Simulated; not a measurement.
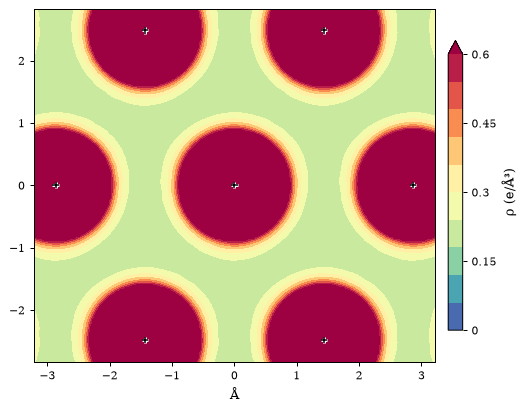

The valence charge density (pseudo) on a plane through atoms (crosses mark nuclei in the plane).

These are results of DFT PBEsol, scalar-relativistic, plane waves, PAW, not measurements.

Candidates:
A. Si, a = 5.43 Å, b = 5.43 Å, c = 5.43 Å, α = 90.00°, β = 90.00°, γ = 90.00°. Space group Fd-3m.
B. WC, a = 4.35 Å, b = 4.35 Å, c = 8.72 Å, α = 90.00°, β = 94.76°, γ = 90.00°. Space group C2/m; a cell that goes back to a database of computed crystals (as listed there, or changed since), not necessarily the ambient phase; not relaxed (largest force 1.8 eV/Å).
C. Ti, a = 2.87 Å, b = 2.87 Å, c = 14.30 Å, α = 90.00°, β = 90.00°, γ = 120.00°. Space group P-3m1; not relaxed (largest force 0.4 eV/Å); computed without spin polarisation.

Which system is this?

Answer. Candidate C: Ti on the (001) plane of the conventional cell, which holds Ti. Ti–Ti (2.87 Å): ρ is about 0.2 e/Å³ halfway.

Wall-clock times: PBEsol cell relaxation (2 atoms), 5.8 s on one thread; PBEsol single point (2 runs, 6 to 8 atoms), 37 to 87 s each on 2 threads. They ran on Arm Neoverse V2. Each time covers all that its run computed. The hosts were shared, so the times are rough. The program was a development build.
